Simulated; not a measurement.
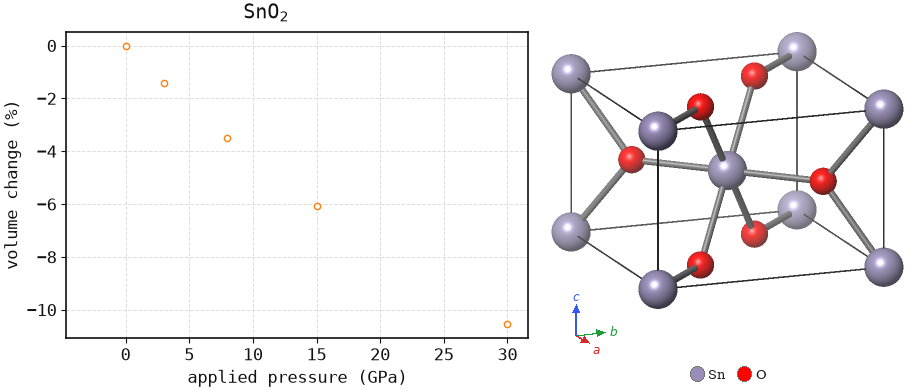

Plotted: volume change against applied pressure for SnO₂, space group P4_2/mnm (No. 136). The conventional cell is drawn beside the plot.

Cell as given: a = 5.699 Å, b = 5.699 Å, c = 5.699 Å, α = 111.91°, β = 108.26°, γ = 108.26°; 12 atoms.

How it was computed, with an electronic-structure code: volume, enthalpy and cell of a crystal along a series of hydrostatic pressures at zero temperature, keeping its symmetry; changes are against the given cell; the k mesh follows the cell and the gap; plane waves with PAW datasets, Γ-centred k mesh. Level: LDA, no spin polarisation.

- wave cutoff: 420 eV
- occupations: Gaussian
- k mesh at zero pressure: 6×6×6
- smearing width at zero pressure: 0.02 eV

The point at applied pressure −3 GPa is left out of the plot. What does the calculation give there?

| applied pressure (GPa) | volume change (%) |
| --- | --- |
| −3 | 1.54 |

Keep in mind: structure snapped to symmetry; symmetry narrowed to a group.

Timing: 6 timed runs behind this (inputs of 12 atoms) took 28 to 92 s of wall time each (median 57 s), on 2 threads of AMD EPYC 7R43 (Zen 3) or Arm Neoverse V2. Of these: LDA cell relaxation, 67 s. The hosts were shared with other jobs. The program was a development build.
